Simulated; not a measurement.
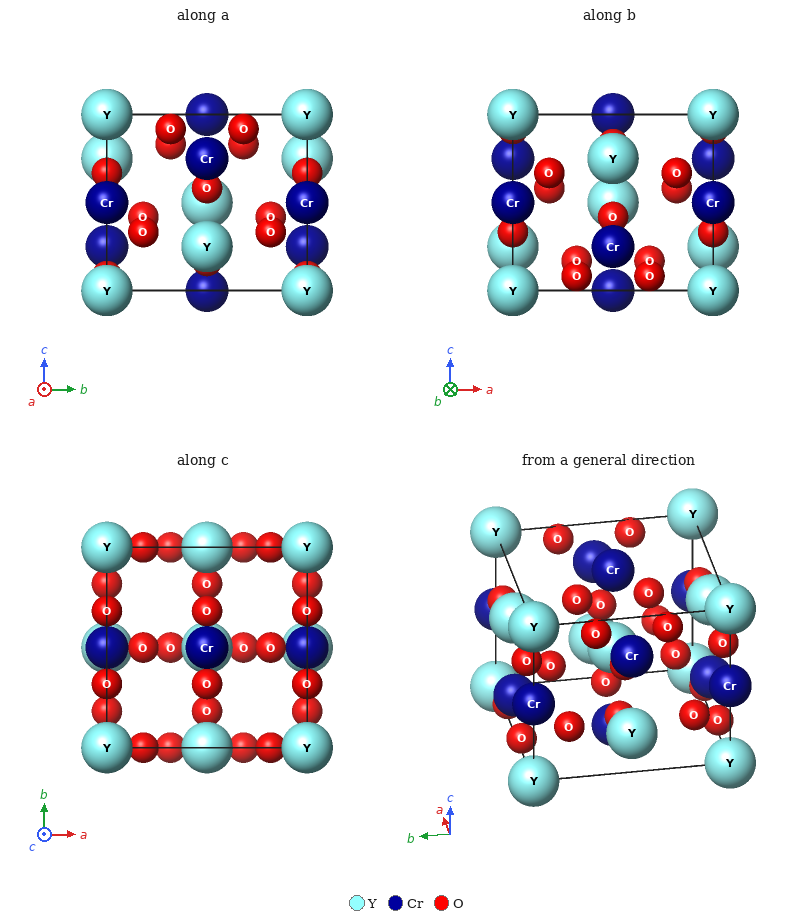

The figure gives a spheres-only picture of the atoms, viewed along the a axis, along the b axis, along the c axis and from a general direction. The lines enclose the conventional unit cell; boundary atoms appear with their images.

### What ratio of elements does the structure have?

YCrO4. The cell holds 4 Y, 4 Cr, 16 O, counting shared atoms by their share.

### What is the Bravais lattice?

Body-centred tetragonal.

Provenance: a structure as deposited in the Crystallography Open Database, scaled to 102.2 % of the listed volume; not relaxed. An electronic-structure calculation with the program was run on it.

The run behind this (12 atoms in its input) took 1.9 min of wall time on one thread (processor not recorded). The program was a development build.
